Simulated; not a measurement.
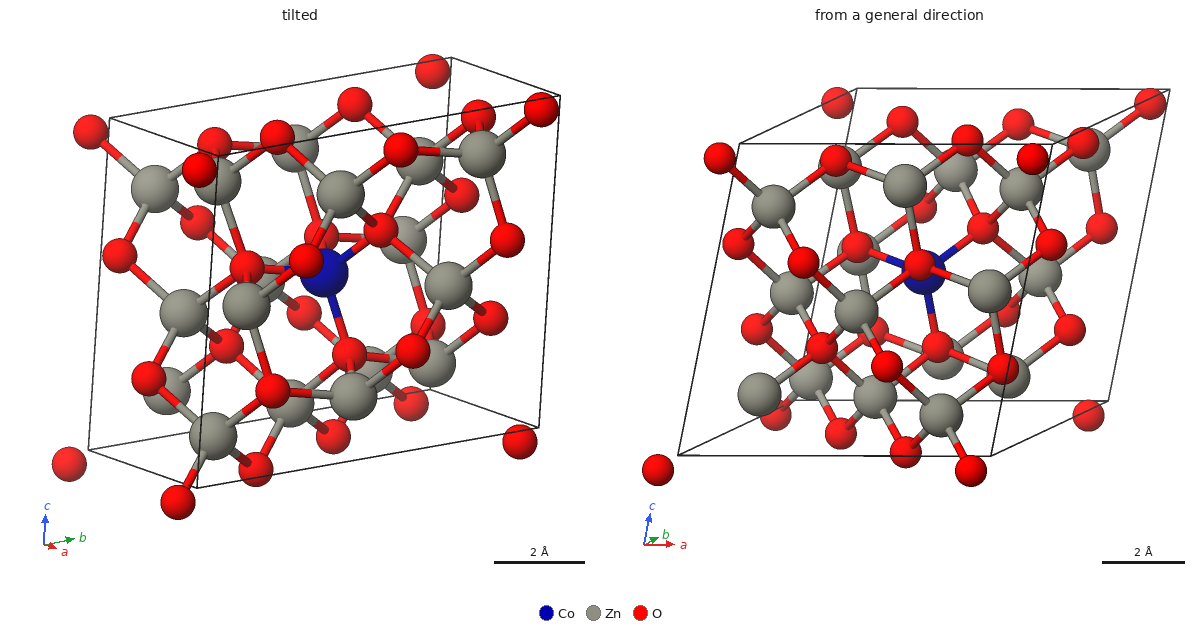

Drawn in the ball-and-stick manner and seen slightly off an axis and from a general direction. The wireframe shows the supercell. The host is ZnO, in a cell of 36 sites, and the cell carries a charge of +1.

Question: How does this supercell depart from the perfect host?

Answer: Cobalt on a zinc site (a substitutional impurity). It is bonded to four O in a tetrahedral arrangement at about 1.9 Å.

Calculation details: unnamed code, DFT PBE, scalar-relativistic, plane waves, PAW; a 420 eV plane-wave basis, a 2×2×2 sampling of the Brillouin zone, Gaussian smearing of 0.01 eV, collinear spins.

Question: Does the defect carry a magnetic moment?

Answer: Yes, a net moment of 4.0 μB per cell in this solution.

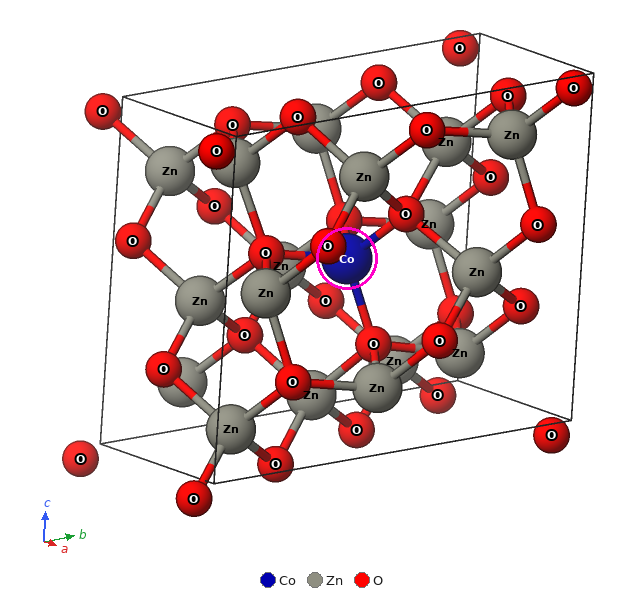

The same cell with a ring at the defect's site.

The atoms were relaxed in the host's cell with the program, DFT PBE, scalar-relativistic, plane waves, PAW.

Run time: the PBE relaxation behind this (36 atoms in its input) needed 69 s on 4 threads of Intel Xeon 6975P-C (Granite Rapids), with a peak memory of 2.2 GiB. The machine was shared, and the program was a development build.
